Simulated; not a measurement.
Run report: Hf$_{4}$Rh$_{4}$H, geometry relaxation (part 1 of 2)

Hf$_{4}$Rh$_{4}$H (9 atoms in the cell), computed with DFT PBE, scalar-relativistic, plane waves, PAW, no spin polarisation.

The structure derives from an entry of the Crystallography Open Database. It belongs to a series of runs on one base structure; here: 1 H put on empty site 1 of 4 host cells, relaxed.

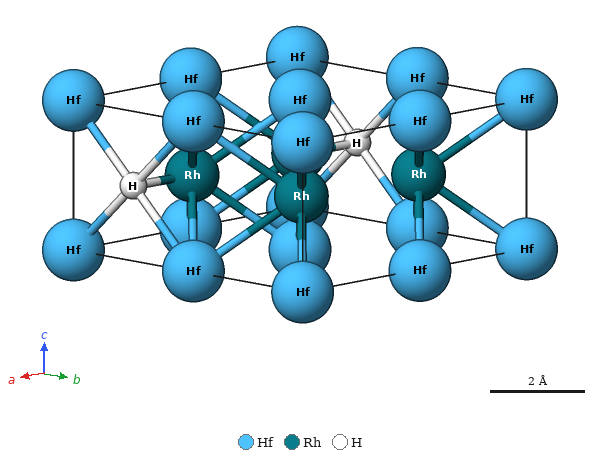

The input geometry (ball-and-stick view of the cell of the calculation, seen at an oblique angle). An atom can appear more than once, as a periodic image.

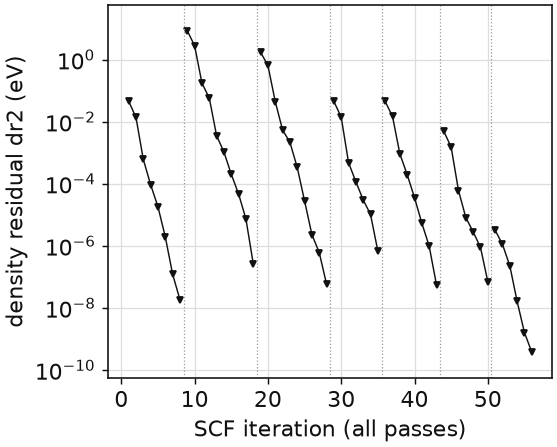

Convergence of the self-consistent field: density residual dr2 against the SCF iteration. The dotted lines part the SCF passes of the relaxation: geometry steps, rejected trials and re-solves on a re-selected basis. The 7 passes take 6 to 10 iterations each, 56 in all.

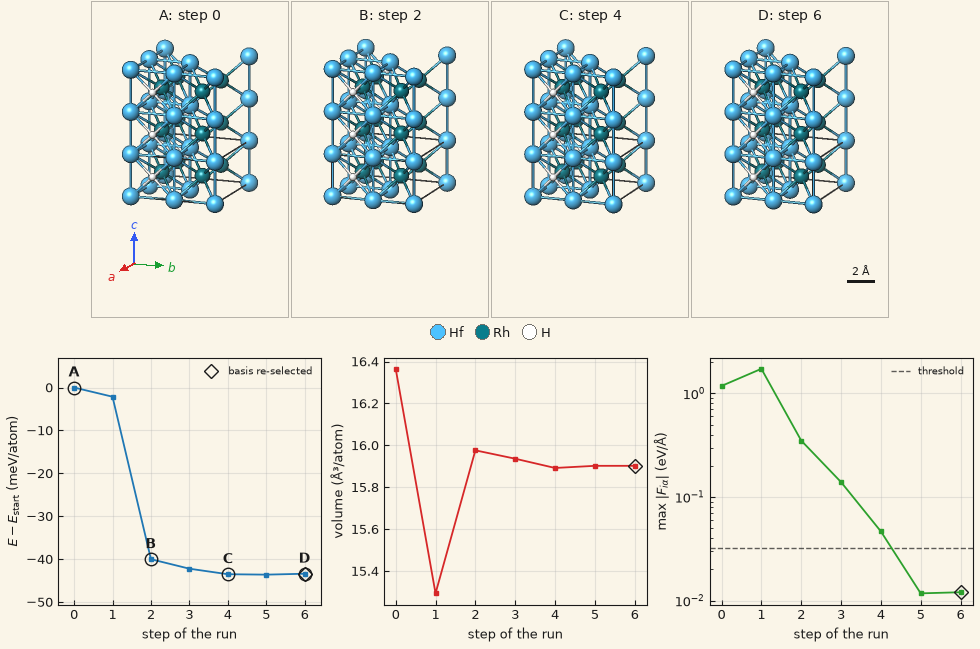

Frames of the relaxation (ball-and-stick view of the cell of the calculation, repeated 1 × 1 × 3, seen slightly off an axis) above the curves, on which the letters mark them (the first geometry is step 0 here and step 1 in the log).

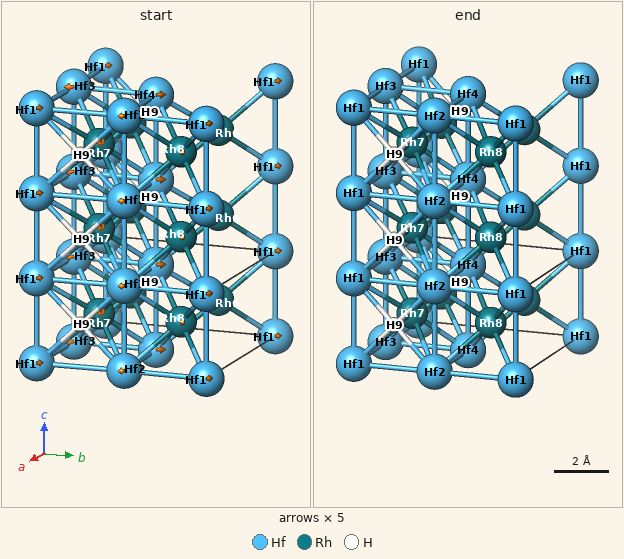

Before (left) and after (right) the relaxation, at one scale (ball-and-stick view of the cell of the calculation, repeated 1 × 1 × 3, seen slightly off an axis). The orange arrows give the displacements (without the part carried along by the change of the cell), magnified 5 times. The largest moves relative to the cell, 0.14 Å, are those of Rh5 and Rh7. By element the largest moves are Rh 0.14 Å, Hf 0.08 Å. H stays in place. The drawn cell changes as follows: a 6.712 → 6.745 Å (+0.5 %), b 6.712 → 6.453 Å (−3.8 %), c 3.274 → 3.288 Å (+0.4 %), γ 92.8° → 90.0°; the volume changes by −2.8 %. Distances before and after: Hf3–Hf4 3.440 → 3.162 Å, Hf1–Hf2 3.440 → 3.222 Å, Hf3–Rh8 3.026 → 2.876 Å, Rh5–H9 1.720 → 1.865 Å. Among the angles that change: Hf1–H9–Hf2 92.8° → 88.8°, Hf1–H9–Hf1 87.2° → 91.2°, Hf1–H9–Rh5 86.1° → 90.0°. The space group (tolerance 0.01 Å) goes from P2/m (No. 10) to Pmmm (No. 47). The energy falls by 43.6 meV per atom in 5 geometry steps. Largest force component: 1.2 eV/Å at the start, 0.012 eV/Å at the end. The pressure goes from −2.89 to −0.03 GPa. A last SCF at the same geometry on a re-selected plane-wave basis shifts the energy by +0.2 meV per atom. (Atoms are counted from 1 in the order of the input.)

These pictures come from the run below.

**Input file**
```yaml
crystal:
  lattice:
    - [6.7096769686, -0.1626301902, 0.0]
    - [-0.1626301902, 6.7096769686, 0.0]
    - [0.0, 0.0, 3.2735233892]
  atoms:
    - { symbol: Hf, position: [0.0, 0.0, 0.0] }
    - { symbol: Hf, position: [-0.0118322847, 0.5118322847, 0.0] }
    - { symbol: Hf, position: [0.4881677153, 0.0118322847, 0.0] }
    - { symbol: Hf, position: [0.5, 0.5, 0.0] }
    - { symbol: Rh, position: [0.25, 0.25, 0.5] }
    - { symbol: Rh, position: [0.2381677153, 0.7618322847, 0.5] }
    - { symbol: Rh, position: [0.7381677153, 0.2618322847, 0.5] }
    - { symbol: Rh, position: [0.75, 0.75, 0.5] }
    - { symbol: H, position: [-0.0059161423, 0.2559161423, 0.5] }
basis:
  ecutwfc: 420
kpoints:
  mp_grid: { grid: [4, 4, 6] }
hamiltonian:
  xc: pbe
scf:
  occupations: { method: gaussian, width: 0.1 }
output:
  forces: true
  stress: true
  eigenvalues: true
relax:
  adjacent_minimum: "off"
  f_tol: 0.0325
  max_steps: 70
  cell: { stress_tol: 0.24 }
```

Launch command:
```bash
dft run input.yaml --threads 2 --pin off --max-ram 5120MiB --backend cpu --events-out ev --progress --plain --runs-dir out
```

**Output**
```
Engine: dft, x86_64-unknown-linux-gnu
Pseudopotentials: kind: paw
Pseudopotential: Hf, paw, valence charge 26, recommended cutoff 420 eV (normal), Hf.paw
Pseudopotential: Rh, paw, valence charge 17, recommended cutoff 420 eV (normal), Rh.paw
Pseudopotential: H, paw, valence charge 1, recommended cutoff 420 eV (normal), H.paw
Functional definition: PBE
  parameter kappa = 0.804
  parameter beta = 0.06672455060314922
  exchange = pbe_x(kappa = kappa, mu = beta*pi^2/3)
  correlation = pbe_c(beta = beta)
Crystal: 9 atoms, lattice volume = 147.287 Å³
Basis set: ecut = 420 eV, 2913 PW (Γ), exchange–correlation on 90×90×48 points (8 copies of the dense FFT grid, shifted against one another)
Bands: 104, of which v1, the nominal top of the filled ones, is band 87 counted from 1 (86 counted from 0)
Symmetry: 4 space group operations
Space group: P2/m (ITA 10), of the structure as read, at distance tolerance 5.3e-5 Å
k-points: 40 of 96
Non-local potential: Hf, projectors of the file, l = 0: 3, l = 1: 2, l = 2: 2, l = 3: 3
Non-local potential: Rh, projectors of the file, l = 0: 3, l = 1: 2, l = 2: 2, l = 3: 1
Non-local potential: H, projectors of the file, l = 0: 2, l = 1: 1
PAW form: soft (Blöchl's): semilocal exchange-correlation on the pseudo side does not see the compensation charge
PAW one-centre angular grid: Hf, 590 points (default); XC on 64 Gauss nodes
PAW one-centre angular grid: Rh, 590 points (default); XC on 64 Gauss nodes
PAW one-centre angular grid: H, 110 points (default); XC on 64 Gauss nodes
Initial density: superposition of atomic densities (neutral atoms: chi_scale 0, normalization atom), corrected by the library's trained network
Initial wavefunctions: pseudopotential atomic-orbital guess
Functional: x = pbe(κ = 0.804, μ = 0.2195149727645171), c = pbe(β = 0.06672455060314922)
SCF iter   1: F=—  HF=-88519.092668 eV  |F-HF|=—  |Δ(HF+E_count)|=         —  Δρ=6.65e-3  dr2=4.61e-2  ethr=1.77e-3  ⟨swp⟩=4.9  Hψ=11986  notcnv=0  defer=16
preconditioner: auto → Kerker (q_TF=auto, 2.802 Å⁻¹)  [metal: Δε(μ)=0.021 eV  Ē_g=14.444 eV  σ=0.100 eV  W_gap=0.12  n_scr=50 (ndim 8)  ℏωp=35.3 eV  f_vac=0.000  D(μ)=5.71/eV (n_scr^D=40)]
SCF iter   2: F=—  HF=-88519.090593 eV  |F-HF|=—  |Δ(HF+E_count)|=   2.08e-3  Δρ=3.31e-3  dr2=1.38e-2  ethr=2.67e-5  ⟨swp⟩=2.0  Hψ=5799  notcnv=0  defer=27
SCF iter   3: F=—  HF=-88519.088253 eV  |F-HF|=—  |Δ(HF+E_count)|=   2.34e-3  Δρ=5.77e-4  dr2=6.12e-4  ethr=7.97e-6  ⟨swp⟩=2.0  Hψ=4891  notcnv=0  defer=27
SCF iter   4: F=—  HF=-88519.088278 eV  |F-HF|=—  |Δ(HF+E_count)|=   2.52e-5  Δρ=2.68e-4  dr2=9.35e-5  ethr=3.54e-7  ⟨swp⟩=2.0  Hψ=7088  notcnv=0  defer=27
SCF iter   5: F=—  HF=-88519.088146 eV  |F-HF|=—  |Δ(HF+E_count)|=   1.32e-4  Δρ=1.02e-4  dr2=1.82e-5  ethr=5.41e-8  ⟨swp⟩=2.7  Hψ=7200  notcnv=0  defer=27
SCF iter   6: F=—  HF=-88519.088141 eV  |F-HF|=—  |Δ(HF+E_count)|=   5.15e-6  Δρ=3.80e-5  dr2=1.95e-6  ethr=1.05e-8  ⟨swp⟩=2.1  Hψ=6342  notcnv=0  defer=27
SCF iter   7: F=—  HF=-88519.088140 eV  |F-HF|=—  |Δ(HF+E_count)|=   2.10e-7  Δρ=8.19e-6  dr2=1.22e-7  ethr=1.13e-9  ⟨swp⟩=2.0  Hψ=5681  notcnv=0  defer=27
SCF iter   8: F=-88519.088140 eV  HF=-88519.088140 eV  |F-HF|=6.09e-8  |Δ(HF+E_count)|=   3.32e-9  Δρ=4.13e-6  dr2=1.83e-8  ethr=5.78e-11  ⟨swp⟩=8.7  Hψ=17903  notcnv=0
SCF 1 converged in 8 iterations: F = -88519.088140 eV  dr2 = 1.83e-8
  greatest PAW one-centre occupation: 1.000 electrons in one spin orbital (limit 2), on the Rh atom at site 6 (counted from 0), in its partial waves of l = 0
relax step   1: F+E_penalty+E_count = -88519.08814040 eV  Δ(F+E_penalty+E_count) = +0.000e0 eV  max|allowed force component| = 1.180e0 eV/Å  Δτ_max = 0.0000 Å  P = -2.889 GPa  Ω = 147.287 Å³  (8 SCF iters, dr2 threshold 1.00e-7 eV, accepted)
Crystal: 9 atoms, lattice volume = 137.644 Å³
Basis set: ecut = 420 eV, 2699 PW (Γ), exchange–correlation on 90×90×48 points (8 copies of the dense FFT grid, shifted against one another)
Initial density: handed on by an earlier stage of this run
Initial wavefunctions: those handed on with the density
SCF iter   1: F=—  HF=-88520.096092 eV  |F-HF|=—  |Δ(HF+E_count)|=         —  Δρ=5.02e-2  dr2=8.62e0  ethr=3.10e-3  ⟨swp⟩=5.9  Hψ=13818  notcnv=0  defer=2
preconditioner: auto → Kerker (q_TF=auto, 2.834 Å⁻¹)  [metal: Δε(μ)=0.008 eV  Ē_g=14.669 eV  σ=0.100 eV  W_gap=0.05  n_scr=50 (ndim 8)  ℏωp=36.5 eV  f_vac=0.000  D(μ)=10.09/eV (n_scr^D=114)]
SCF iter   2: F=—  HF=-88519.460616 eV  |F-HF|=—  |Δ(HF+E_count)|=   6.35e-1  Δρ=2.56e-2  dr2=2.80e0  ethr=3.10e-3  ⟨swp⟩=2.0  Hψ=5115  notcnv=0  defer=324
SCF iter   3: F=—  HF=-88519.200040 eV  |F-HF|=—  |Δ(HF+E_count)|=   2.61e-1  Δρ=7.65e-3  dr2=1.76e-1  ethr=1.62e-3  ⟨swp⟩=3.0  Hψ=6733  notcnv=0  defer=324
SCF iter   4: F=—  HF=-88519.114716 eV  |F-HF|=—  |Δ(HF+E_count)|=   8.53e-2  Δρ=4.97e-3  dr2=5.80e-2  ethr=1.02e-4  ⟨swp⟩=2.1  Hψ=8010  notcnv=0  defer=318
SCF iter   5: F=—  HF=-88519.107740 eV  |F-HF|=—  |Δ(HF+E_count)|=   6.98e-3  Δρ=1.23e-3  dr2=3.56e-3  ethr=3.35e-5  ⟨swp⟩=2.0  Hψ=5445  notcnv=0  defer=318
SCF iter   6: F=—  HF=-88519.107589 eV  |F-HF|=—  |Δ(HF+E_count)|=   1.50e-4  Δρ=6.85e-4  dr2=1.06e-3  ethr=2.06e-6  ⟨swp⟩=2.0  Hψ=7108  notcnv=0  defer=318
SCF iter   7: F=—  HF=-88519.107603 eV  |F-HF|=—  |Δ(HF+E_count)|=   1.40e-5  Δρ=2.69e-4  dr2=2.03e-4  ethr=6.14e-7  ⟨swp⟩=2.0  Hψ=7038  notcnv=0  defer=318
SCF iter   8: F=—  HF=-88519.107441 eV  |F-HF|=—  |Δ(HF+E_count)|=   1.63e-4  Δρ=1.32e-4  dr2=4.69e-5  ethr=1.17e-7  ⟨swp⟩=3.0  Hψ=7649  notcnv=0  defer=318
SCF iter   9: F=—  HF=-88519.107439 eV  |F-HF|=—  |Δ(HF+E_count)|=   2.03e-6  Δρ=4.51e-5  dr2=7.38e-6  ethr=2.71e-8  ⟨swp⟩=2.1  Hψ=6696  notcnv=0  defer=318
SCF iter  10: F=-88519.107437 eV  HF=-88519.107437 eV  |F-HF|=2.03e-7  |Δ(HF+E_count)|=   1.49e-6  Δρ=1.38e-5  dr2=2.64e-7  ethr=5.20e-10  ⟨swp⟩=10.9  Hψ=23461  notcnv=0
SCF 2 converged in 10 iterations: F = -88519.107437 eV  dr2 = 2.64e-7
  greatest PAW one-centre occupation: 1.000 electrons in one spin orbital (limit 2), on the Rh atom at site 7 (counted from 0), in its partial waves of l = 0
relax step   2: F+E_penalty+E_count = -88519.10743684 eV  Δ(F+E_penalty+E_count) = -1.930e-2 eV  max|allowed force component| = 1.728e0 eV/Å  Δτ_max = 0.1968 Å  P = +7.723 GPa  Ω = 137.644 Å³  energy of the carried Pulay correction = +5.305e-3 eV  (10 SCF iters, dr2 threshold 9.00e-7 eV, accepted)
Crystal: 9 atoms, lattice volume = 143.785 Å³
Basis set: ecut = 420 eV, 2825 PW (Γ), exchange–correlation on 90×90×48 points (8 copies of the dense FFT grid, shifted against one another)
iter 1 solved again at ethr=9.91e-4 eV; its pass at ethr=3.10e-3 eV (dr2=1.71e0 eV) is discarded
SCF iter   1: F=—  HF=-88519.706182 eV  |F-HF|=—  |Δ(HF+E_count)|=         —  Δρ=2.11e-2  dr2=1.73e0  ethr=9.91e-4  ⟨swp⟩=1.7  Hψ=18995  notcnv=0
preconditioner: auto → Kerker (q_TF=auto, 2.814 Å⁻¹)  [metal: Δε(μ)=0.007 eV  Ē_g=14.476 eV  σ=0.100 eV  W_gap=0.04  n_scr=52 (ndim 8)  ℏωp=35.7 eV  f_vac=0.000  D(μ)=6.78/eV (n_scr^D=70)]
SCF iter   2: F=—  HF=-88519.548436 eV  |F-HF|=—  |Δ(HF+E_count)|=   1.58e-1  Δρ=1.10e-2  dr2=6.52e-1  ethr=9.91e-4  ⟨swp⟩=2.1  Hψ=4809  notcnv=0
SCF iter   3: F=—  HF=-88519.456684 eV  |F-HF|=—  |Δ(HF+E_count)|=   9.18e-2  Δρ=2.67e-3  dr2=4.48e-2  ethr=3.77e-4  ⟨swp⟩=3.0  Hψ=6486  notcnv=0
SCF iter   4: F=—  HF=-88519.451338 eV  |F-HF|=—  |Δ(HF+E_count)|=   5.35e-3  Δρ=1.06e-3  dr2=5.43e-3  ethr=2.59e-5  ⟨swp⟩=2.0  Hψ=6964  notcnv=0  defer=5
SCF iter   5: F=—  HF=-88519.448720 eV  |F-HF|=—  |Δ(HF+E_count)|=   2.62e-3  Δρ=7.50e-4  dr2=2.19e-3  ethr=3.14e-6  ⟨swp⟩=2.0  Hψ=7328  notcnv=0  defer=5
SCF iter   6: F=—  HF=-88519.448320 eV  |F-HF|=—  |Δ(HF+E_count)|=   4.00e-4  Δρ=3.00e-4  dr2=3.37e-4  ethr=1.26e-6  ⟨swp⟩=2.0  Hψ=6183  notcnv=0  defer=5
SCF iter   7: F=—  HF=-88519.448310 eV  |F-HF|=—  |Δ(HF+E_count)|=   1.05e-5  Δρ=8.34e-5  dr2=2.82e-5  ethr=1.95e-7  ⟨swp⟩=2.0  Hψ=5873  notcnv=0  defer=5
SCF iter   8: F=—  HF=-88519.448308 eV  |F-HF|=—  |Δ(HF+E_count)|=   1.79e-6  Δρ=3.57e-5  dr2=2.32e-6  ethr=1.63e-8  ⟨swp⟩=2.0  Hψ=7072  notcnv=0  defer=5
SCF iter   9: F=—  HF=-88519.448307 eV  |F-HF|=—  |Δ(HF+E_count)|=   2.55e-7  Δρ=1.90e-5  dr2=6.10e-7  ethr=5.20e-10  ⟨swp⟩=9.2  Hψ=22437  notcnv=0
SCF iter  10: F=-88519.448307 eV  HF=-88519.448307 eV  |F-HF|=2.65e-8  |Δ(HF+E_count)|=   9.59e-7  Δρ=6.39e-6  dr2=5.86e-8  ethr=3.53e-10  ⟨swp⟩=5.0  Hψ=15491  notcnv=0
SCF 3 converged in 10 iterations: F = -88519.448307 eV  dr2 = 5.86e-8
relax step   3: F+E_penalty+E_count = -88519.44830650 eV  Δ(F+E_penalty+E_count) = -3.409e-1 eV  max|allowed force component| = 3.504e-1 eV/Å  Δτ_max = 0.1079 Å  P = -0.708 GPa  Ω = 143.785 Å³  energy of the carried Pulay correction = +1.885e-3 eV  (10 SCF iters, dr2 threshold 9.00e-7 eV, accepted)
Crystal: 9 atoms, lattice volume = 143.425 Å³
Basis set: ecut = 420 eV, 2827 PW (Γ), exchange–correlation on 90×90×48 points (8 copies of the dense FFT grid, shifted against one another)
iter 1 solved again at ethr=2.60e-5 eV; its pass at ethr=3.10e-3 eV (dr2=4.50e-2 eV) is discarded
SCF iter   1: F=—  HF=-88519.478067 eV  |F-HF|=—  |Δ(HF+E_count)|=         —  Δρ=4.62e-3  dr2=4.52e-2  ethr=2.60e-5  ⟨swp⟩=1.9  Hψ=16561  notcnv=0
preconditioner: auto → Kerker (q_TF=auto, 2.815 Å⁻¹)  [metal: Δε(μ)=0.011 eV  Ē_g=14.497 eV  σ=0.100 eV  W_gap=0.06  n_scr=52 (ndim 8)  ℏωp=35.8 eV  f_vac=0.000  D(μ)=7.00/eV (n_scr^D=72)]
SCF iter   2: F=—  HF=-88519.471157 eV  |F-HF|=—  |Δ(HF+E_count)|=   6.91e-3  Δρ=2.42e-3  dr2=1.40e-2  ethr=2.60e-5  ⟨swp⟩=1.2  Hψ=4236  notcnv=0
SCF iter   3: F=—  HF=-88519.468308 eV  |F-HF|=—  |Δ(HF+E_count)|=   2.85e-3  Δρ=7.04e-4  dr2=4.80e-4  ethr=8.08e-6  ⟨swp⟩=2.0  Hψ=6181  notcnv=0
SCF iter   4: F=—  HF=-88519.468396 eV  |F-HF|=—  |Δ(HF+E_count)|=   8.79e-5  Δρ=2.48e-4  dr2=1.16e-4  ethr=2.78e-7  ⟨swp⟩=2.8  Hψ=7776  notcnv=0
SCF iter   5: F=—  HF=-88519.468219 eV  |F-HF|=—  |Δ(HF+E_count)|=   1.77e-4  Δρ=1.01e-4  dr2=3.03e-5  ethr=6.72e-8  ⟨swp⟩=3.0  Hψ=7935  notcnv=0
SCF iter   6: F=—  HF=-88519.468220 eV  |F-HF|=—  |Δ(HF+E_count)|=   6.69e-7  Δρ=5.60e-5  dr2=1.03e-5  ethr=1.75e-8  ⟨swp⟩=1.3  Hψ=4956  notcnv=0
SCF iter   7: F=-88519.468218 eV  HF=-88519.468218 eV  |F-HF|=6.23e-7  |Δ(HF+E_count)|=   1.47e-6  Δρ=2.23e-5  dr2=6.75e-7  ethr=5.20e-10  ⟨swp⟩=5.6  Hψ=21612  notcnv=0
SCF 4 converged in 7 iterations: F = -88519.468218 eV  dr2 = 6.75e-7
relax step   4: F+E_penalty+E_count = -88519.46821755 eV  Δ(F+E_penalty+E_count) = -1.991e-2 eV  max|allowed force component| = 1.392e-1 eV/Å  Δτ_max = 0.0242 Å  P = -0.410 GPa  Ω = 143.425 Å³  energy of the carried Pulay correction = +2.082e-3 eV  (7 SCF iters, dr2 threshold 9.00e-7 eV, accepted)
Crystal: 9 atoms, lattice volume = 143.028 Å³
iter 1 solved again at ethr=2.62e-5 eV; its pass at ethr=3.10e-3 eV (dr2=4.52e-2 eV) is discarded
SCF iter   1: F=—  HF=-88519.491920 eV  |F-HF|=—  |Δ(HF+E_count)|=         —  Δρ=5.90e-3  dr2=4.49e-2  ethr=2.62e-5  ⟨swp⟩=2.0  Hψ=19052  notcnv=0
preconditioner: auto → Kerker (q_TF=auto, 2.816 Å⁻¹)  [metal: Δε(μ)=0.017 eV  Ē_g=14.502 eV  σ=0.100 eV  W_gap=0.09  n_scr=52 (ndim 8)  ℏωp=35.8 eV  f_vac=0.000  D(μ)=6.97/eV (n_scr^D=74)]
SCF iter   2: F=—  HF=-88519.482766 eV  |F-HF|=—  |Δ(HF+E_count)|=   9.15e-3  Δρ=3.28e-3  dr2=1.48e-2  ethr=2.60e-5  ⟨swp⟩=1.6  Hψ=5594  notcnv=0
SCF iter   3: F=—  HF=-88519.479877 eV  |F-HF|=—  |Δ(HF+E_count)|=   2.89e-3  Δρ=1.23e-3  dr2=9.24e-4  ethr=8.55e-6  ⟨swp⟩=2.0  Hψ=7333  notcnv=0
SCF iter   4: F=—  HF=-88519.479843 eV  |F-HF|=—  |Δ(HF+E_count)|=   3.44e-5  Δρ=4.57e-4  dr2=1.97e-4  ethr=5.34e-7  ⟨swp⟩=2.0  Hψ=7367  notcnv=0
SCF iter   5: F=—  HF=-88519.479821 eV  |F-HF|=—  |Δ(HF+E_count)|=   2.17e-5  Δρ=1.89e-4  dr2=3.58e-5  ethr=1.14e-7  ⟨swp⟩=2.0  Hψ=6377  notcnv=0
SCF iter   6: F=—  HF=-88519.479811 eV  |F-HF|=—  |Δ(HF+E_count)|=   9.89e-6  Δρ=4.94e-5  dr2=5.40e-6  ethr=2.07e-8  ⟨swp⟩=2.0  Hψ=7391  notcnv=0
SCF iter   7: F=—  HF=-88519.479810 eV  |F-HF|=—  |Δ(HF+E_count)|=   1.51e-6  Δρ=2.27e-5  dr2=9.81e-7  ethr=5.20e-10  ⟨swp⟩=7.2  Hψ=21783  notcnv=0
SCF iter   8: F=-88519.479809 eV  HF=-88519.479810 eV  |F-HF|=7.82e-8  |Δ(HF+E_count)|=   1.61e-7  Δρ=3.42e-6  dr2=5.54e-8  ethr=5.20e-10  ⟨swp⟩=4.4  Hψ=14727  notcnv=0
SCF 5 converged in 8 iterations: F = -88519.479809 eV  dr2 = 5.54e-8
relax step   5: F+E_penalty+E_count = -88519.47980947 eV  Δ(F+E_penalty+E_count) = -1.159e-2 eV  max|allowed force component| = 4.651e-2 eV/Å  Δτ_max = 0.0348 Å  P = +0.093 GPa  Ω = 143.028 Å³  energy of the carried Pulay correction = +2.299e-3 eV  (8 SCF iters, dr2 threshold 9.00e-7 eV, accepted)
Crystal: 9 atoms, lattice volume = 143.120 Å³
Basis set: ecut = 420 eV, 2821 PW (Γ), exchange–correlation on 90×90×48 points (8 copies of the dense FFT grid, shifted against one another)
iter 1 solved again at ethr=2.61e-6 eV; its pass at ethr=3.10e-3 eV (dr2=4.51e-3 eV) is discarded
```

Cost: the PBE cell relaxation behind this (9 atoms in its input) needed 1.7 min of wall time on 2 threads of Intel Xeon 6975P-C (Granite Rapids), with a peak memory of 0.9 GiB. The machine was shared with other jobs. The program was a development build.
